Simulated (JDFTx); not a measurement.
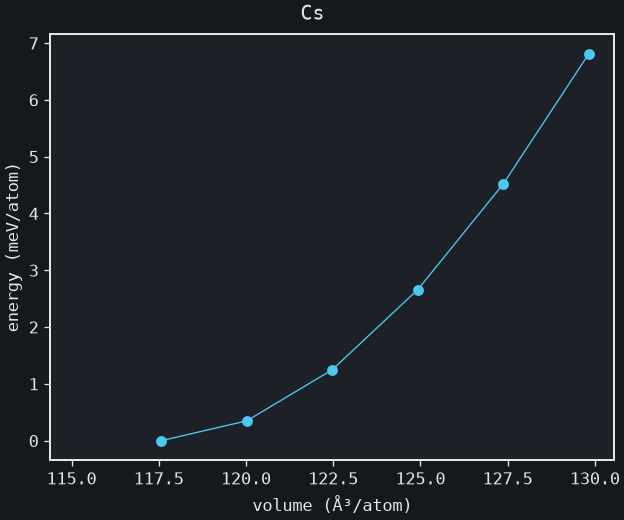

The picture above shows the energy against volume for Cs, space group Im-3m (No. 229).

Starting cell:
```yaml
crystal:
  lattice:
    - [-3.12847, 3.12847, 3.12847]
    - [3.12847, -3.12847, 3.12847]
    - [3.12847, 3.12847, -3.12847]
  atoms:
    - { symbol: Cs, position: [0.00000, 0.00000, 0.00000] }
```

Method: plane-wave DFT, no spin polarisation; energies at scaled volumes of the given cell, shape and fractions fixed, counted from the fit's minimum, third-order Birch-Murnaghan fit (JDFTx 1.7.0 (patched build)). Level: PBE.

- k mesh: 6×6×6
- occupations: Fermi–Dirac
- smearing width: 0.05 eV
- potentials: PseudoDojo SR PBE 0.5 standard
- wave cutoff: 680.3 eV
- density cutoff: 2721 eV

The point at volume 115.1 Å³/atom is left out of the plot. What does the calculation give there?

```csv
volume (Å³/atom),energy (meV/atom)
115.1,0.26
```
